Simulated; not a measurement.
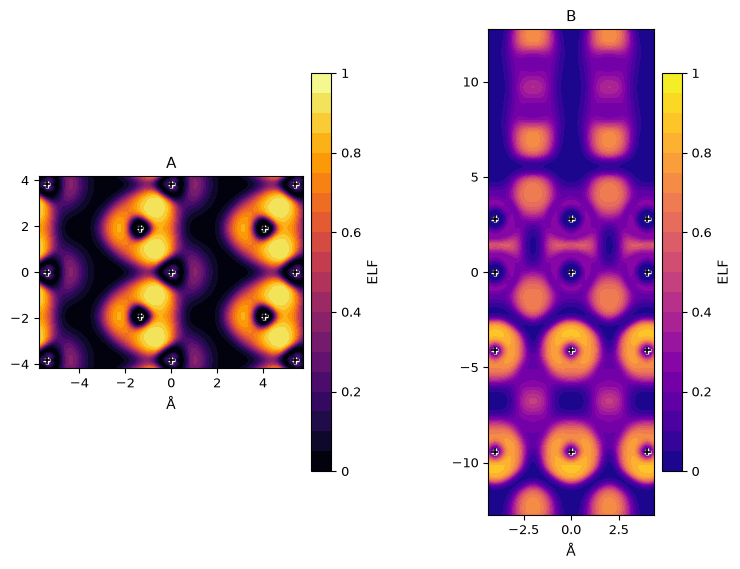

The electron localisation function of 2 systems, each on a plane through atoms (crosses mark nuclei in the plane).

The calculation used an electronic-structure code, DFT LDA, scalar-relativistic, plane waves, PAW.

System 1: InSe, the (100) plane of the conventional cell. Space group P3m1.

```xyz
12
Lattice="4.0000 0.0000 0.0000 -2.0000 3.4641 0.0000 0.0000 0.0000 24.8000" Properties=species:S:1:pos:R:3 pbc="T T T"
In    0.0000    0.0000   19.3924
In    2.0000    1.1547    2.7590
In    0.0000    2.3094   11.0757
In    0.0000    0.0000   22.1918
In    2.0000    1.1547    5.5584
In    0.0000    2.3094   13.8751
Se    0.0000    0.0000    9.7992
Se    2.0000    1.1547   18.1157
Se    0.0000    2.3094    1.4825
Se    0.0000    0.0000   15.1508
Se    2.0000    1.1547   23.4675
Se    0.0000    2.3094    6.8341
```

System 2: AlP, the (101) plane of the conventional cell. Space group F-43m.

```cif
data_structure
_symmetry_space_group_name_H-M 'P 1'
_symmetry_Int_Tables_number 1
_cell_length_a 5.4143
_cell_length_b 5.4143
_cell_length_c 5.4143
_cell_angle_alpha 90.000
_cell_angle_beta 90.000
_cell_angle_gamma 90.000
_cell_volume 158.72
loop_
_atom_site_label
_atom_site_type_symbol
_atom_site_fract_x
_atom_site_fract_y
_atom_site_fract_z
_atom_site_occupancy
Al1 Al 0.50000 0.50000 0.00000 1
Al2 Al 0.00000 0.50000 0.50000 1
Al3 Al 0.00000 0.00000 0.00000 1
Al4 Al 0.50000 0.00000 0.50000 1
P1 P 0.75000 0.75000 0.25000 1
P2 P 0.25000 0.75000 0.75000 1
P3 P 0.25000 0.25000 0.25000 1
P4 P 0.75000 0.25000 0.75000 1
```

**Which map belongs to which system?**

Panel A is system 2, AlP: the plane holds Al and P. Al–P (2.34 Å): the ELF peaks at about 0.95 between the atoms; a covalent bond. Panel B is system 1, InSe: the plane holds In and Se. In–In (2.80 Å): the ELF reaches about 0.55 near the midpoint.

Wall times: LDA cell relaxation (2 atoms), 4.3 s on one thread of Intel Xeon Platinum 8488C (Sapphire Rapids); LDA single point (12 atoms), 62 s on 2 threads of Intel Xeon Platinum 8259CL (Skylake/Cascade Lake). Launch command of the longer: `dft run input.yaml --threads 2 --pin off --max-ram 5120MiB --backend cpu --events-out ev --progress --plain --runs-dir out`. The times give a sense of scale, and aren't a controlled comparison. The hosts were shared, so the times are rough. The program was a development build.
